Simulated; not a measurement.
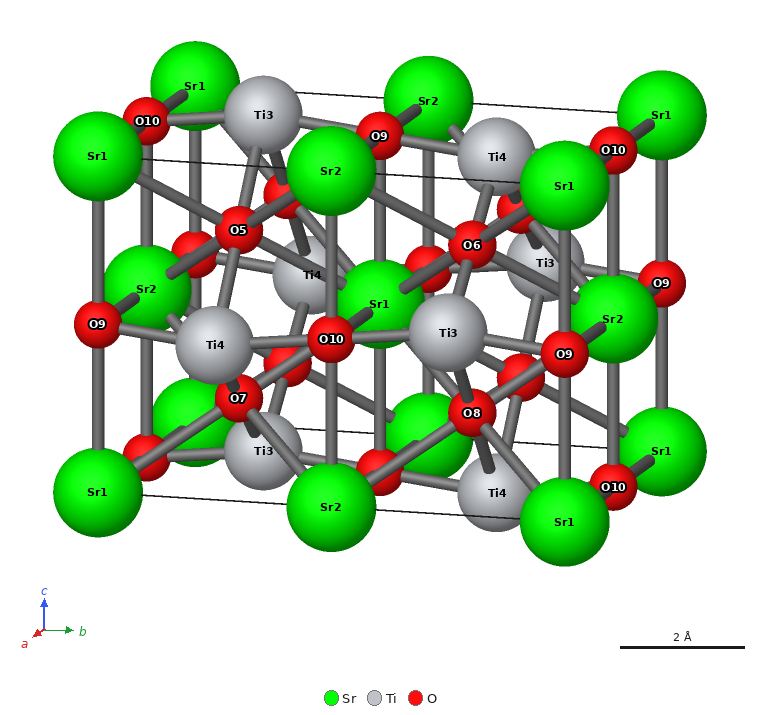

The structure as given in the input (ball-and-stick view of the cell 2 times as large as that of the calculation, set on its symmetry axes, seen slightly off an axis; atoms are numbered from 1 in the order of the input). An atom can appear more than once, as a periodic image.

# What a change does: single-point calculation on SrTiO$_{3}$

System: SrTiO$_{3}$ (Imma, 10 atoms in the cell).
Method of run A: DFT, PBE, plane waves, PAW, Ueff = 5 eV on Ti d, no spin polarisation.

The structure derives from an entry of the Crystallography Open Database. Text and figures count atoms from 1; the logs count them from 0 in places.

Input, run A:
```yaml
crystal:
  lattice:
    - [-3.9364035682, 0.0, -3.9364035682]
    - [0.0, -3.9364035682, -3.9364035682]
    - [-3.9364035682, -3.9364035682, 0.0]
  atoms:
    - { symbol: Sr, position: [0.0, 0.0, 0.0] }
    - { symbol: Sr, position: [0.5, 0.5, 0.5] }
    - { symbol: Ti, position: [0.25, 0.25, 0.2904173564] }
    - { symbol: Ti, position: [0.75, 0.75, 0.7095826436] }
    - { symbol: O, position: [0.0, 0.5, 0.0] }
    - { symbol: O, position: [0.5, 0.0, 0.5] }
    - { symbol: O, position: [0.0, 0.5, 0.5] }
    - { symbol: O, position: [0.5, 0.0, 0.0] }
    - { symbol: O, position: [0.0, 0.0, 0.5] }
    - { symbol: O, position: [0.5, 0.5, 0.0] }
basis:
  ecutwfc: 420
  precision: f64
kpoints:
  mp_grid: { grid: [6, 6, 6] }
hamiltonian:
  xc: pbe
  hubbard: { sites: [{ species: Ti, l: d, u_eff: 5.0 }], double_counting: amf }
scf:
  occupations: { method: gaussian, width: 0.05 }
  eigensolver: { kind: davidson }
output:
  forces: true
  eigenvalues: true
  stress: true
```

Command:
```bash
dft run input.yaml --threads 2 --pin off --max-ram 5120MiB --backend cpu --events-out ev --progress --plain --runs-dir out
```

Hardware: 2 threads of Intel Xeon (Granite Rapids), 32 GiB of memory available, shared host.

Output, shortened to warnings, some set-up lines, iterations and results (run A):
```
Basis set: ecut = 420 eV, 2421 PW (Γ), exchange–correlation on 80×80×80 points (8 copies of the dense FFT grid, shifted against one another)
Symmetry: 8 space group operations
k-points: 46 of 216
Initial density: superposition of atomic densities (chi_scale 0.1, normalization cell, long waves of neutral atoms under a Hubbard term (reshape's long-wave potential 0.00 eV rms, cloud 2.61 Å wide))
[...]
SCF iter   1: F=—  HF=-15507.888424 eV  |F-HF|=—  |Δ(HF+E_count)|=         —  Δρ=5.11e-2  dr2=2.96e0  ethr=3.12e-3  ⟨swp⟩=9.6  Hψ=13522  notcnv=0
SCF iter   2: F=—  HF=-15507.562172 eV  |F-HF|=—  |Δ(HF+E_count)|=   3.26e-1  Δρ=2.88e-2  dr2=8.97e-1  ethr=3.12e-3  ⟨swp⟩=6.0  Hψ=5416  notcnv=0  defer=21
SCF iter   3: F=—  HF=-15507.602048 eV  |F-HF|=—  |Δ(HF+E_count)|=   3.99e-2  Δρ=2.00e-2  dr2=4.61e-1  ethr=1.05e-3  ⟨swp⟩=5.0  Hψ=6468  notcnv=0  defer=31
SCF iter   4: F=—  HF=-15507.543810 eV  |F-HF|=—  |Δ(HF+E_count)|=   5.82e-2  Δρ=6.47e-3  dr2=3.06e-2  ethr=3.50e-5  ⟨swp⟩=5.0  Hψ=10864  notcnv=1  defer=34
SCF iter   5: F=—  HF=-15507.554480 eV  |F-HF|=—  |Δ(HF+E_count)|=   1.07e-2  Δρ=4.22e-3  dr2=2.23e-2  ethr=3.50e-5  ⟨swp⟩=4.4  Hψ=5995  notcnv=0  defer=20
SCF iter   6: F=—  HF=-15507.552079 eV  |F-HF|=—  |Δ(HF+E_count)|=   2.40e-3  Δρ=6.83e-4  dr2=4.45e-4  ethr=2.61e-5  ⟨swp⟩=4.2  Hψ=5001  notcnv=0  defer=13
SCF iter   7: F=—  HF=-15507.552453 eV  |F-HF|=—  |Δ(HF+E_count)|=   3.73e-4  Δρ=3.09e-4  dr2=1.07e-4  ethr=5.21e-7  ⟨swp⟩=4.1  Hψ=5348  notcnv=0  defer=6
SCF iter   8: F=—  HF=-15507.552559 eV  |F-HF|=—  |Δ(HF+E_count)|=   1.07e-4  Δρ=3.05e-4  dr2=9.58e-5  ethr=1.25e-7  ⟨swp⟩=4.1  Hψ=5751  notcnv=0  defer=4
SCF iter   9: F=—  HF=-15507.552551 eV  |F-HF|=—  |Δ(HF+E_count)|=   7.86e-6  Δρ=4.54e-5  dr2=2.57e-6  ethr=1.12e-7  ⟨swp⟩=4.0  Hψ=4884  notcnv=0  defer=4
SCF iter  10: F=—  HF=-15507.552553 eV  |F-HF|=—  |Δ(HF+E_count)|=   1.26e-6  Δρ=2.07e-5  dr2=4.19e-7  ethr=3.00e-9  ⟨swp⟩=4.0  Hψ=5637  notcnv=0  defer=2
SCF iter  11: F=-15507.552552 eV  HF=-15507.552552 eV  |F-HF|=5.82e-11  |Δ(HF+E_count)|=   3.47e-8  Δρ=2.74e-6  dr2=6.68e-9  ethr=4.91e-10  ⟨swp⟩=3.4  Hψ=5051  notcnv=0  …
SCF 1 converged in 11 iterations: F = -15507.552552 eV  dr2 = 6.68e-9
  Residual-converged pass: ⟨swp⟩=4.0  Hψ=6118  notcnv=0  max |occ|·‖R‖ = 6.6e-6 eV (tolerance 6.7e-6 eV)  dr2=7.22e-9  dr2_onsite=1.13e-9  max |Δocc| = 7.2e-42
SCF converged after 11 iterations
Free energy (F): -15507.552552 eV
Harris-Foulkes:  -15507.552552 eV  (|F-HF|=5.82e-11)
Internal energy: -15507.552552 eV  (E = F + TS)
E sigma→0 (E₀):  -15507.552552 eV
Fermi energy:    11.116844 eV
--- Per-component energies (eV) ---
  E_band       = -440.676351
  E_kinetic    = 2094.724147
  E_local      = -4873.420085  (includes V_loc(G=0)·N_el)
  E_nonlocal   = 696.871029
  E_hartree    = 1707.023317
  E_xc         = -992.127789
  E_vxc        = -1143.376894  (∫ρ·V_xc dr)
  E_hubbard    = -0.158462  (on-site DFT+U / exact-exchange correction)
  E_vhub       = -0.316920  (the Hubbard potential's part of the band-sum identity)
  E_paw        = -8427.812340  (= ΣΔE_a)
  E_vpaw       = -629.217524  (= ΣTr[D̂ρ^β])
  E_aug_tail   = 0.014638  (compensation charges beyond the density's cutoff)
  E_ewald      = -5712.667007
  E_smearing   = -0.000000  (= −TS)
  E_closure    = -0.000000  (closes the sum)
  Σ components = -15507.552552   (vs F -15507.552552, Δ=0.00e0)
DFT+U double counting: amf (around mean field; hamiltonian.hubbard.double_counting)
--- Forces (eV/Å), atoms counted from 1 ---
  atom   1  Sr    -0.00000000    -0.00000000     0.00000000
  atom   2  Sr     0.00000000    -0.00000000     0.00000000
  atom   3  Ti     4.94880143     4.94880143     0.00000000
  atom   4  Ti    -4.94880143    -4.94880143     0.00000000
  atom   5  O     -0.00000000     0.00000000     0.00000000
  atom   6  O     -0.00000000    -0.00000000     0.00000000
  atom   7  O     -0.00000000    -0.00000000     0.00000000
  atom   8  O      0.00000000    -0.00000000     0.00000000
  atom   9  O     -0.00000000    -0.00000000     0.00000000
  atom  10  O     -0.00000000    -0.00000000     0.00000000
  max |Σ_I F_I| component: 8.88e-16 eV/Å
--- Stress (GPa, compression-positive) ---
        6.286027      -2.693100       0.000000
       -2.693100       6.286027       0.000000
        0.000000       0.000000      -1.573817
  P = ⅓ Tr σ = 3.6661 GPa (36.661 kbar)
Occupation matrices written to [file]
```

Run B used a changed input.

The two runs side by side:

```tsv
quantity	run A	run B
outcome	converged	converged
free energy per atom (eV)	−1550.7553	−1550.7427
gap on the mesh (eV)	0.91	0.71
pressure (GPa)	3.67	3.86
largest force (eV/Å)	6.999	6.963
SCF iterations	11	7
irreducible k-points	46	46
plane waves at Γ	2421	2421
wall time (shared host)	10 s	4.5 s
```

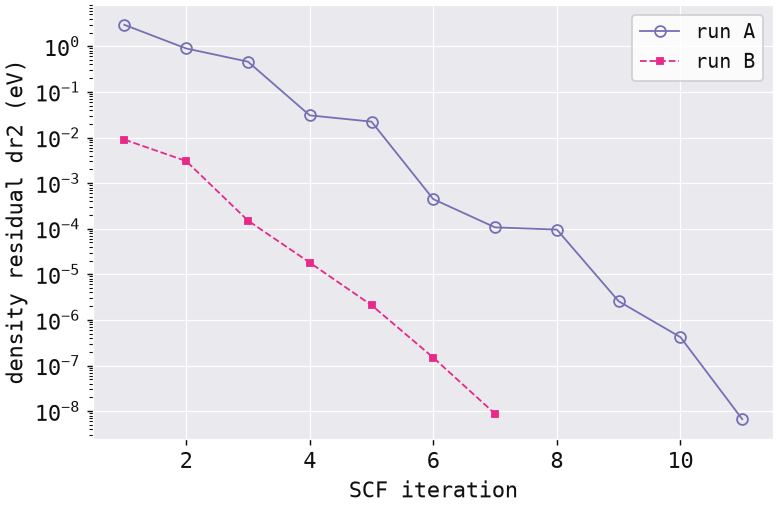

Convergence of the two runs: density residual dr2 against the SCF iteration. Run A takes 11 iterations in all, and run B takes 7.

Which change of the input explains these differences?

The change (lines with − go, lines with + come):
```diff
-  precision: f64
-  hubbard: { sites: [{ species: Ti, l: d, u_eff: 5.0 }], double_counting: amf }
-  eigensolver: { kind: davidson }
```

The total energies belong to different models, so their difference says nothing on which is more stable or more accurate. The gap on the mesh goes from 0.91 to 0.71 eV. The pressure goes from 3.67 to 3.86 GPa. The largest force goes from 6.999 to 6.963 eV/Å. The SCF takes 7 iterations against 11. On the same kind of shared host run B took about 0.44 times as long. The two runs start from different initial densities, which also moves the count.

Output, shortened to warnings, some set-up lines, iterations and results (run B):
```
Basis set: ecut = 420 eV, 2421 PW (Γ), exchange–correlation on 80×80×80 points (8 copies of the dense FFT grid, shifted against one another)
Symmetry: 8 space group operations
k-points: 46 of 216
Initial density: superposition of atomic densities (neutral atoms: chi_scale 0, normalization atom), corrected by the library's trained network
[...]
SCF iter   1: F=—  HF=-15507.425845 eV  |F-HF|=—  |Δ(HF+E_count)|=         —  Δρ=2.82e-3  dr2=9.01e-3  ethr=1.77e-3  ⟨swp⟩=8.7  Hψ=11056  notcnv=0  defer=25
SCF iter   2: F=—  HF=-15507.426693 eV  |F-HF|=—  |Δ(HF+E_count)|=   8.48e-4  Δρ=1.45e-3  dr2=3.05e-3  ethr=1.13e-5  ⟨swp⟩=2.4  Hψ=3631  notcnv=0  defer=63
SCF iter   3: F=—  HF=-15507.426551 eV  |F-HF|=—  |Δ(HF+E_count)|=   1.42e-4  Δρ=3.13e-4  dr2=1.51e-4  ethr=3.81e-6  ⟨swp⟩=2.0  Hψ=2840  notcnv=0  defer=7
SCF iter   4: F=—  HF=-15507.426524 eV  |F-HF|=—  |Δ(HF+E_count)|=   2.66e-5  Δρ=1.04e-4  dr2=1.81e-5  ethr=1.88e-7  ⟨swp⟩=2.0  Hψ=3550  notcnv=0  defer=7
SCF iter   5: F=—  HF=-15507.426510 eV  |F-HF|=—  |Δ(HF+E_count)|=   1.44e-5  Δρ=3.48e-5  dr2=2.11e-6  ethr=2.26e-8  ⟨swp⟩=2.0  Hψ=3212  notcnv=0  defer=7
SCF iter   6: F=—  HF=-15507.426510 eV  |F-HF|=—  |Δ(HF+E_count)|=   1.82e-7  Δρ=1.26e-5  dr2=1.49e-7  ethr=2.64e-9  ⟨swp⟩=2.0  Hψ=3495  notcnv=0  defer=7
SCF iter   7: F=-15507.426510 eV  HF=-15507.426510 eV  |F-HF|=1.03e-9  |Δ(HF+E_count)|=   3.03e-9  Δρ=3.00e-6  dr2=8.72e-9  ethr=1.25e-10  ⟨swp⟩=8.4  Hψ=9097  notcnv=0
SCF 1 converged in 7 iterations: F = -15507.426510 eV  dr2 = 8.72e-9
SCF converged after 7 iterations
Free energy (F): -15507.426510 eV
Harris-Foulkes:  -15507.426510 eV  (|F-HF|=1.03e-9)
Internal energy: -15507.426510 eV  (E = F + TS)
E sigma→0 (E₀):  -15507.426510 eV
Fermi energy:    11.011197 eV
--- Per-component energies (eV) ---
  E_band       = -440.161944
  E_kinetic    = 2094.771896
  E_local      = -4873.686340  (includes V_loc(G=0)·N_el)
  E_nonlocal   = 696.781796
  E_hartree    = 1707.256385
  E_xc         = -992.181080
  E_vxc        = -1143.450204  (∫ρ·V_xc dr)
  E_paw        = -8427.716787  (= ΣΔE_a)
  E_vpaw       = -629.104965  (= ΣTr[D̂ρ^β])
  E_aug_tail   = 0.014629  (compensation charges beyond the density's cutoff)
  E_ewald      = -5712.667007
  E_smearing   = -0.000000  (= −TS)
  E_closure    = 0.000000  (closes the sum)
  Σ components = -15507.426510   (vs F -15507.426510, Δ=0.00e0)
--- Forces (eV/Å), atoms counted from 1 ---
  atom   1  Sr     0.00000000     0.00000000    -0.00000000
  atom   2  Sr     0.00000000     0.00000000    -0.00000000
  atom   3  Ti     4.92392308     4.92392308     0.00000000
  atom   4  Ti    -4.92392308    -4.92392308     0.00000000
  atom   5  O     -0.00000000     0.00000000     0.00000000
  atom   6  O     -0.00000000    -0.00000000    -0.00000000
  atom   7  O     -0.00000000    -0.00000000    -0.00000000
  atom   8  O      0.00000000    -0.00000000     0.00000000
  atom   9  O     -0.00000000    -0.00000000     0.00000000
  atom  10  O     -0.00000000    -0.00000000     0.00000000
  max |Σ_I F_I| component: 1.20e-28 eV/Å
--- Stress (GPa, compression-positive) ---
        6.539229      -2.695641       0.000000
       -2.695641       6.539229       0.000000
        0.000000       0.000000      -1.494739
  P = ⅓ Tr σ = 3.8612 GPa (38.612 kbar)
```
